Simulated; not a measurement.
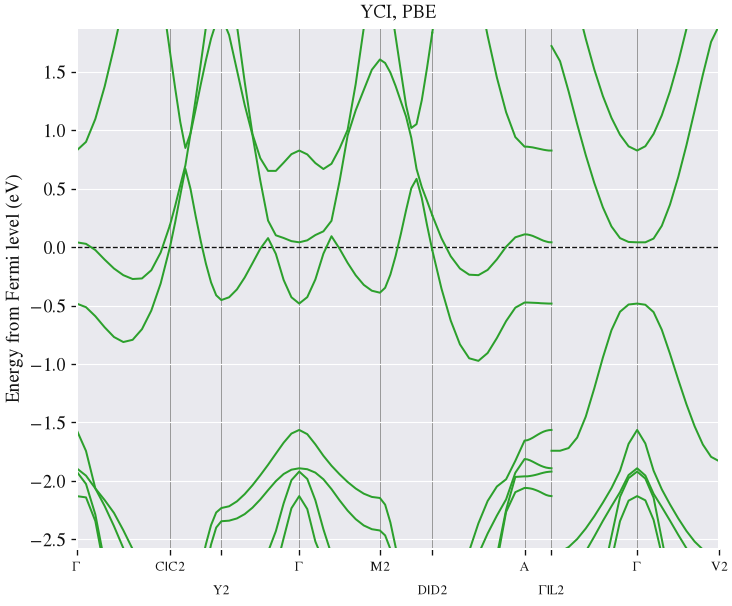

Band structure. Energies are counted from the Fermi level.

The material is YCI, space group C2/m, 6 atoms in the primitive cell, relaxed with r2SCAN+rVV10; a = 4.11 Å, b = 4.11 Å, c = 10.47 Å, α = 93.35°, β = 93.35°, γ = 56.48°.

PBE, built-in PAW set, no spin polarisation, no spin-orbit coupling, 8×8×4 k mesh, 420 eV cutoff, Fermi-Dirac smearing of 0.02 eV.

Is there a gap at the Fermi level?

Answer. A metal: bands cross the Fermi level along this path.

Spin-orbit coupling is left out, which matters for I. Bands are joined in order of energy, so crossings between the computed points show as kinks or gaps.

Cost: the PBE band structure behind this (6 atoms in its input) needed 37 s on one thread of AMD EPYC 7R13 (Zen 3), with a peak memory of 0.8 GiB. The host was shared with other jobs. The program was a development build.
